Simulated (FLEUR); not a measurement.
## TiSi: 5 runs along one coordinate

System: TiSi (Cmmm, 2 atoms in the cell).
Method: Kohn-Sham DFT of a periodic cell, LDA, all-electron, no spin polarisation (FLEUR MaX-R8.1 (later development tree)).

The 5 runs differ only in the geometry, by an even scaling of the cell at fixed fractional positions. The structure derives from a Materials Project entry.

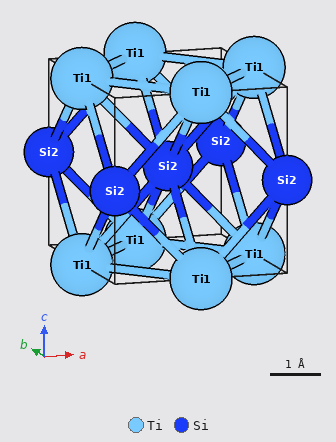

Figure 1. The structure of run 3 (ball-and-stick view of the cell 2 times as large as that of the calculation, set on its symmetry axes, seen slightly off an axis; atoms are numbered from 1 in the order of the input). An atom can appear more than once, as a periodic image.

**Input of run 3**
```
<?xml version="1.0" encoding="UTF-8" standalone="no"?>
<fleurInput fleurInputVersion="0.39">
   <comment>
      TiSi                                                                                                
   </comment>
   <calculationSetup>
      <cutoffs Kmax="4.69" Gmax="14.5" GmaxXC="14.5" numbands="0"/>
      <scfLoop itmax="60" minDistance="0.00001" maxIterBroyd="15" imix="Anderson" alpha="0.05" precondParam="0.0" spinf="2.0" sdNocoIR="T"/>
      <coreElectrons ctail="T" frcor="F" kcrel="0" coretail_lmax="0"/>
      <xcFunctional name="vwn" relativisticCorrections="F"/>
      <magnetism jspins="1"/>
      <soc l_soc="F" theta="0.0" phi="0.0" spav="F"/>
      <expertModes spex="0" secvar="F"/>
      <geometryOptimization l_f="F" forcealpha="1.0" forcemix="BFGS" epsdisp="0.00001" epsforce="0.00001"/>
      <ldaU l_linMix="F" mixParam="0.05" spinf="1.0"/>
   </calculationSetup>
   <cell>
      <bzIntegration valenceElectrons="24.0" mode="hist" fermiSmearingEnergy="0.00183747">
         <kPointListSelection listName="default-1"/>
         <!-- k-points included here -->
         <xi:include xmlns:xi="http://www.w3.org/2001/XInclude" href="kpts.xml"> </xi:include>
      </bzIntegration>
      <!-- symmetry operations included here -->
      <xi:include xmlns:xi="http://www.w3.org/2001/XInclude" href="sym.xml"> </xi:include>
      <bulkLattice scale="1.0000000000">
         <bravaisMatrix>
            <row-1>    3.4320790135237789    -4.0017293948799502     0.0000000000000000</row-1>
            <row-2>    3.4320790135237789     4.0017293948799502     0.0000000000000000</row-2>
            <row-3>    0.0000000000000000     0.0000000000000000     7.1883934560541762</row-3>
         </bravaisMatrix>
      </bulkLattice>
   </cell>
   <atomSpecies>
      <species name="Titanium (Ti)" element="Ti" atomicNumber="22">
         <mtSphere radius="2.37" gridPoints="811" logIncrement="0.015"/>
         <atomicCutoffs lmax="10" lnonsphr="10"/>
         <electronConfig flipSpins="F">
            <coreConfig>(1s1/2) (2s1/2) (2p1/2) (2p3/2)</coreConfig>
            <valenceConfig>(3s1/2) (3p1/2) (3p3/2) (4s1/2) (3d3/2) (3d5/2)</valenceConfig>
            <stateOccupation state="(3d3/2)" spinUp="0.400000" spinDown="0.400000"/>
            <stateOccupation state="(3d5/2)" spinUp="0.600000" spinDown="0.600000"/>
         </electronConfig>
         <energyParameters s="4" p="4" d="3" f="4"/>
         <lo type="SCLO" l="0" n="3" eDeriv="0"/>
         <lo type="SCLO" l="1" n="3" eDeriv="0"/>
         <lo type="SCLO" l="1" n="3" eDeriv="1"/>
         <lo type="SCLO" l="2" n="3" eDeriv="2"/>
         <lo type="SCLO" l="3" n="4" eDeriv="2"/>
      </species>
      <species name="Silicon (Si)" element="Si" atomicNumber="14">
         <mtSphere radius="2.09" gridPoints="715" logIncrement="0.016"/>
         <atomicCutoffs lmax="9" lnonsphr="9"/>
         <electronConfig flipSpins="F">
            <coreConfig>(1s1/2)</coreConfig>
            <valenceConfig>(2s1/2) (2p1/2) (2p3/2) (3s1/2) (3p1/2) (3p3/2)</valenceConfig>
            <stateOccupation state="(3p1/2)" spinUp="0.333333" spinDown="0.333333"/>
            <stateOccupation state="(3p3/2)" spinUp="0.666667" spinDown="0.666667"/>
         </electronConfig>
         <energyParameters s="3" p="3" d="3" f="4"/>
         <lo type="SCLO" l="0" n="2" eDeriv="0"/>
         <lo type="SCLO" l="1" n="2" eDeriv="0"/>
         <lo type="SCLO" l="2" n="3" eDeriv="2"/>
         <lo type="SCLO" l="3" n="4" eDeriv="2"/>
      </species>
   </atomSpecies>
   <atomGroups>
      <atomGroup species="Titanium (Ti)">
         <relPos label="                   1">1.000/2.000 1.000/2.000 .0000000000</relPos>
         <force calculate="T" relaxXYZ="TTT"/>
      </atomGroup>
      <atomGroup species="Silicon (Si)">
         <relPos label="                   2">.0000000000 .0000000000 1.000/2.000</relPos>
         <force calculate="T" relaxXYZ="TTT"/>
      </atomGroup>
   </atomGroups>
   <output dos="F" band="F" slice="F">
      <checks vchk="F" cdinf="F"/>
      <bandDOS minEnergy="-.5*Htr" maxEnergy="0.5*Htr" sigma="0.015" storeEVData="T"/>
      <vacuumDOS vacdos="F" integ="F" star="F" nstars="0" locx1="0.0" locy1="0.0" locx2="0.0" locy2="0.0" nstm="0" tworkf="0.0"/>
      <unfoldingBand unfoldBand="F" supercellX="1" supercellY="1" supercellZ="1"/>
      <plotting iplot="0" polar="F">
         <plot TwoD="T" vec1="  1.0  0.0  0.0" vec2="  0.0  1.0  0.0" vec3="  0.0  0.0  1.0" zero="  0.0  0.0  0.0" file="plot"/>
      </plotting>
      <chargeDensitySlicing numkpt="0" minEigenval="0.0" maxEigenval="0.0" nnne="0" pallst="F"/>
      <specialOutput eonly="F"/>
      <moessbauerParams electricFieldGradient="T" isomerShift="T" coreHyperfine="T" valenceHyperfine="T"/>
      <magneticCircularDichroism mcd="F" energyLo="-10.0" energyUp="0.0"/>
   </output>
  <!-- We include the file relax.xml here to enable relaxations (see documentation) -->
  <xi:include xmlns:xi="http://www.w3.org/2001/XInclude" href="relax.xml"> <xi:fallback/> </xi:include>
</fleurInput>
```

Command:
```bash
inpgen -f crystal.txt -profile fastHighL; fleur_MPI
```

Run 4 has the same physical settings and fractional positions; its lattice vectors (Å) are:
```
   1.840078   -2.145491    0.000000
   1.840078    2.145491    0.000000
   0.000000    0.000000    3.853992
```

**Results, with one run withheld**

```tsv
run	volume per atom (Å³)	free energy per atom, from the lowest run given (meV)
1	13.752	0.00
2	14.045	1.76
3	14.630	21.20
4	15.215	?
5	15.508	82.89
```

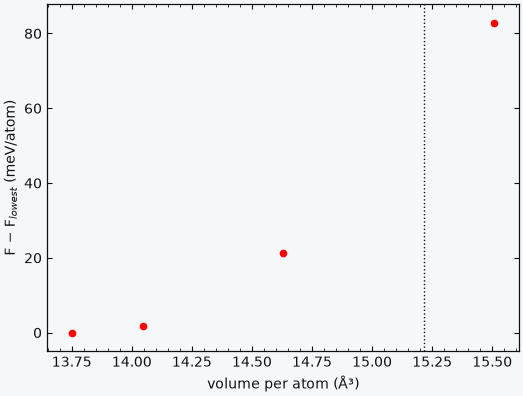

Figure 2. Free energy per atom of the runs given; the dotted line marks run 4.

Estimate the energy of run 4 from the others.

A quadratic polynomial in V^(−2/3) (the Birch–Murnaghan form), fitted to the 4 runs given, misses them by at most 0.01 meV per atom. With x = V^(−2/3) − 0.16850 Å⁻², it reads F = 13.448 − 5194.7 x + 4.9738e+05 x² (meV per atom). At run 4 it gives 58.55 meV per atom, and the run itself gives 58.58. The fit has its minimum at 13.811 Å³ per atom, where V d²F/dV² gives 155 GPa. Cell shape and fractional positions are held, so this is the stiffness under even scaling; the relaxed bulk modulus wasn't computed.

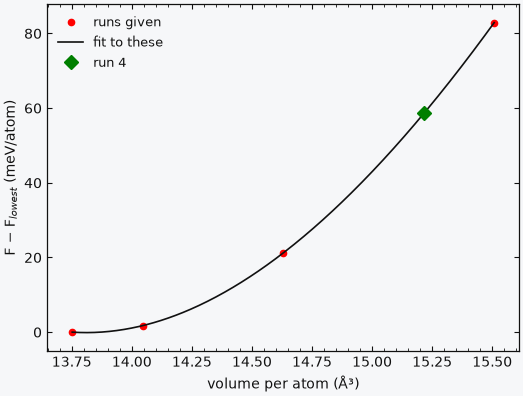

Figure 3. The fit and the withheld run.

**Output (run 4)**
```
Welcome to FLEUR        (www.flapw.de)
      MaX-Release 8.1          (www.max-centre.eu)

 ========== k-point set info ==========
 Selected k-point list: default-1
 k-point list type: mesh
 10 x 10 x 7
 Number of k points: 124

 ------------Calculation Setup---------------------------
 Number of MPI-tasks      :            1
 Number of PE/node        :            1
 Number of OMP-threads    :            1
 Most efficient MPI parallelization for:
           1           2           4          31          62         124
 Additional eigenvalue parallelization possible
 Number of basis functions:          438
 Approximate size of matrices (H+S) per k-point:         0.003 GB
 --------------------------------------------------------

 Iteration:     1   Distance:       7.46764371 me/bohr^3

 Iteration:     2   Distance:       6.94658833 me/bohr^3

 Iteration:     3   Distance:       2.98937578 me/bohr^3

 Iteration:     4   Distance:       1.54666855 me/bohr^3

 Iteration:     5   Distance:       1.17186189 me/bohr^3

 Iteration:     6   Distance:       0.24613275 me/bohr^3

 Iteration:     7   Distance:       0.26917151 me/bohr^3

 Iteration:     8   Distance:       0.01724701 me/bohr^3

 Iteration:     9   Distance:       0.03393340 me/bohr^3

 Iteration:    10   Distance:       0.00340019 me/bohr^3

 Iteration:    11   Distance:       0.00137798 me/bohr^3

 Iteration:    12   Distance:       0.00037092 me/bohr^3

 Iteration:    13   Distance:       0.00005544 me/bohr^3

 Iteration:    14   Distance:       0.00006601 me/bohr^3

 Iteration:    15   Distance:       0.00000336 me/bohr^3

 ********************************************************************
 Run finished successfully
 Stop message:
   all done
 ********************************************************************
```

Time and hardware: 5 timed runs behind this (LDA equation of state; inputs of 2 atoms) took 90 s to 1.8 min of wall time each (median 98 s), on one thread of Arm Neoverse V2. The hosts were shared, so the times are rough.
